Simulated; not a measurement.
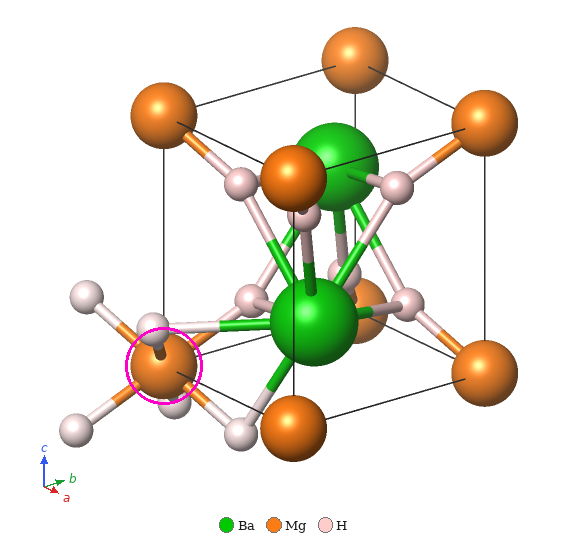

The image is a ball-and-stick drawing of a crystal, viewed slightly off an axis. Lines trace the edges of the conventional unit cell. The neighbours of the ringed atom that lie outside the box are added in fainter colours.

Lattice: a = 5.666 Å, b = 5.666 Å, c = 4.493 Å, α = 90.00°, β = 90.00°, γ = 120.00°.

### Work out the formula from the picture.

Ba2MgH6. The cell holds 2 Ba, 1 Mg, 6 H, counting shared atoms by their share.

### Identify the circled atom and its coordination.

It is the only magnesium atom in the cell, bonded to six H in a distorted octahedral arrangement at about 2.0 Å.

### What space-group symmetry does the structure have?

P-3m1 (No. 164), with Ba on 2d, Mg on 1a and H on 6i.

### In how many dimensions do the bonds extend?

The bonds build a three-dimensional framework.

Origin of the cell: a structure listed in the Materials Project. Earlier steps of the study may have refined or changed the cell and positions. An electronic-structure calculation with the program was run on it.

The r2SCAN+rVV10 single point behind this (9 atoms in its input) took 7.7 s on 4 threads of Arm Neoverse V1, with a peak memory of 0.9 GiB. Launch command: `dft run input.yaml --threads 4 --pin off --max-ram 4608MiB --backend cpu --events-out ev --progress --plain --runs-dir out`. The host was shared, and the program was a development build.
